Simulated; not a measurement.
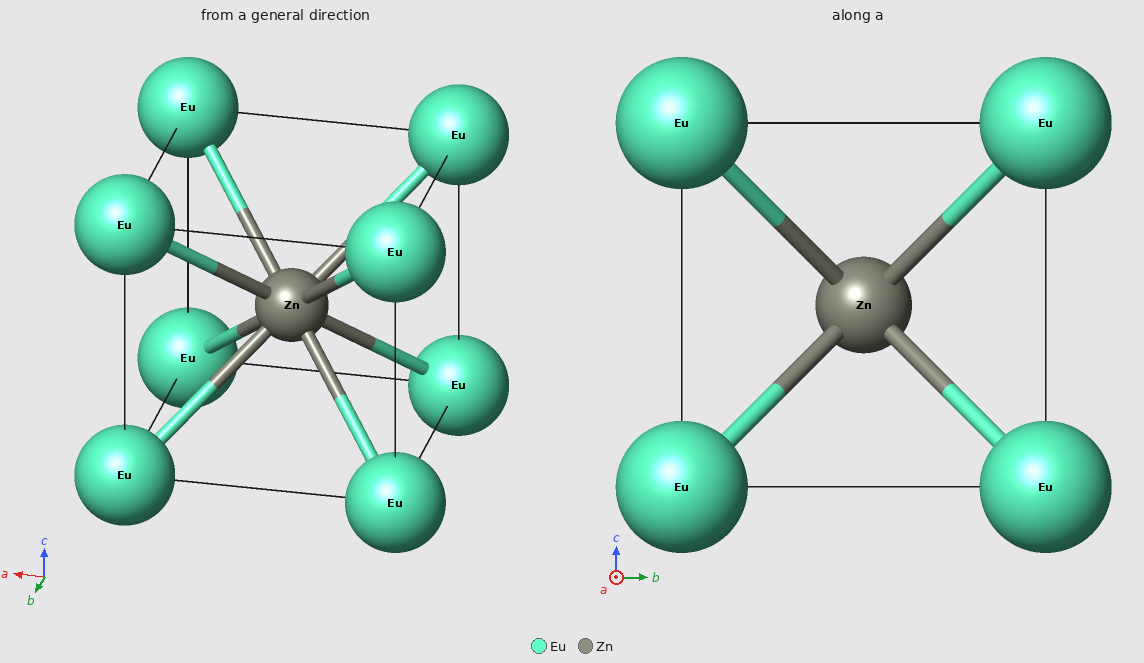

Structure drawing (ball-and-stick), viewed from a general direction and along the a axis. The edges of the conventional unit cell are marked.

Lattice: a = 4.05 Å, b = 4.05 Å, c = 4.05 Å, α = 90.00°, β = 90.00°, γ = 90.00°.

Treated as bonds: Eu–Zn up to 3.90 Å (cut-off distances).

What is the chemical formula?

EuZn. The cell holds 1 Eu, 1 Zn, counting shared atoms by their share.

Which prototype does it follow?

Caesium chloride (CsCl, B2) type.

Which atoms are bonded to Zn?

Eight Eu in a cubic arrangement at about 3.5 Å.

In how many dimensions do the bonds extend?

The bonds build a three-dimensional framework.

Provenance: a structure as deposited in the Crystallography Open Database. The cell was then strained or its atoms displaced on purpose. The program was used for an electronic-structure calculation on it.

At this level of theory the cell isn't at rest (stretched, at -10 GPa), so its distances can differ from those at equilibrium, the more so the softer the solid.

The run behind this (2 atoms in its input) took 2.8 s of wall time on one thread of Arm Neoverse V2, with a peak memory of 0.34 GiB. Command: `dft run input.yaml --threads 1 --pin off --max-ram 3072MiB --backend cpu --events-out ev --progress --plain --runs-dir out`. The host was shared with other jobs. The program was a development build.
